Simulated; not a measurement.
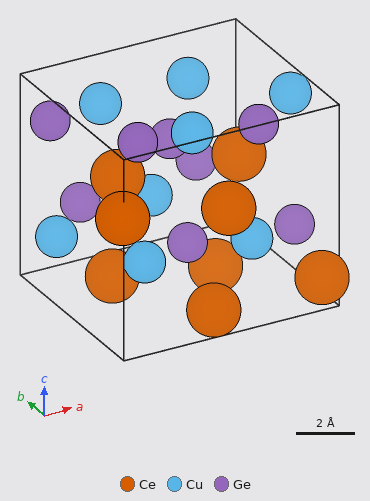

Starting frame of a dynamics run of a 24-atom cell of CeCuGe. It starts from the last geometry of an earlier run, with fresh velocities. Style: spheres-only. Shown: the simulation cell, from a free direction.

Theory: DFT PBE, scalar-relativistic, plane waves, PAW.

Input
```yaml
accuracy: low
crystal:
  lattice:
    - [-4.2911, -7.432403, 0.0]
    - [6.43665, -3.716202, 0.0]
    - [0.0, 0.0, 7.8893]
  atoms:
    - { symbol: Ce, position: [0.6959944, 0.56685619, 0.03366676] }
    - { symbol: Ce, position: [0.77424854, 0.50355633, 0.59410175] }
    - { symbol: Cu, position: [0.47736641, 0.33782537, 0.85205582] }
    - { symbol: Cu, position: [0.46350863, 0.70345744, 0.38952104] }
    - { symbol: Ge, position: [0.47757448, 0.38324048, 0.28732562] }
    - { symbol: Ge, position: [0.50819805, 0.61950577, 0.69382643] }
    - { symbol: Ce, position: [0.43710005, 0.04530588, 0.10704089] }
    - { symbol: Ce, position: [0.51019599, 0.05308905, 0.58976143] }
    - { symbol: Cu, position: [0.30935337, 0.87368966, 0.81500598] }
    - { symbol: Cu, position: [0.20793321, 0.23564771, 0.32679861] }
    - { symbol: Ge, position: [0.21696965, 0.87742073, 0.34767959] }
    - { symbol: Ge, position: [0.17195468, 0.22723764, 0.93608192] }
    - { symbol: Ce, position: [0.23097046, 0.59612057, 0.0970756] }
    - { symbol: Ce, position: [0.23527872, 0.55344987, 0.60967983] }
    - { symbol: Cu, position: [-0.02646629, 0.42068753, 0.87881398] }
    - { symbol: Cu, position: [0.02028227, 0.69680349, 0.30777896] }
    - { symbol: Ge, position: [-0.03108032, 0.37168572, 0.24846713] }
    - { symbol: Ge, position: [0.01829247, 0.75381359, 0.85964734] }
    - { symbol: Ce, position: [-0.07761916, 0.00965201, 0.1508131] }
    - { symbol: Ce, position: [0.01544529, 0.0483068, 0.67660981] }
    - { symbol: Cu, position: [0.71913891, 0.88161278, 0.82563656] }
    - { symbol: Cu, position: [0.7093966, 0.2440617, 0.30414039] }
    - { symbol: Ge, position: [0.75033905, 0.86855826, 0.41427806] }
    - { symbol: Ge, position: [0.72948517, 0.22076148, 0.87657029] }
basis:
  ecutwfc: 420.0
kpoints:
  mp_grid: { grid: [1, 2, 2] }
hamiltonian:
  xc: pbe
scf:
  occupations: { method: fermi_dirac, width: 0.24 }
  lower_state_search: "off"
md:
  timestep: 3
  n_steps: 300
  ensemble: nvt_langevin
  temperature: 1680.0
  initial_velocities: maxwell_boltzmann
  seed: 188215
  friction: 0.005
```

Command:
```bash
dft run input.yaml --threads 4 --pin off --max-ram 10240MiB --backend cpu --events-out ev --progress --plain --runs-dir out
```

Predict how the run goes.

Answer. Over the second half the temperature averages 1844 K (spread ±234 K). The potential energy in the second half lies on average 111 meV per atom below the first frame. Root-mean-square distances from the starting positions over the second half, with the common drift of all atoms taken out: Ge 0.77 Å, Cu 0.65 Å, Ce 0.57 Å. Against the typical shortest distance between atoms in the first frame, about 2.5 Å these are large excursions, but over 900 fs one can't yet tell strong vibration from the start of diffusion.

Along the run (each row but the first and the last is the mean over the interval that it begins):

```csv
time (fs),potential energy (meV/atom),T (K)
0.0,0.0,1610
111.0,-30.4,1995
222.0,-114.5,1712
333.0,-92.1,1679
444.0,-110.3,1788
555.0,-113.6,1820
666.0,-127.1,1882
777.0,-96.3,1899
888.0,-82.3,1556
```

The paths of the atoms:

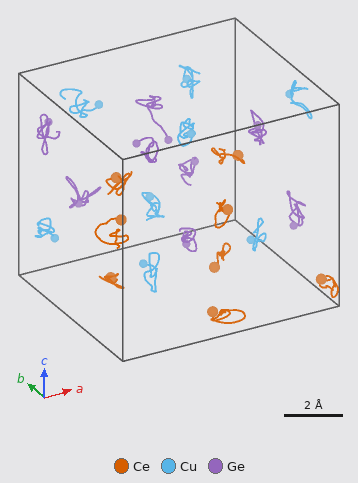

Limits of the set-up: the program's low-accuracy preset was used; 4f states are treated without a Hubbard U.

Cost: 24 min on 4 threads of INTEL(R) XEON(R) PLATINUM 8581C CPU @ 2.30GHz (Emerald Rapids) (shared host), peak memory 2.8 GiB.
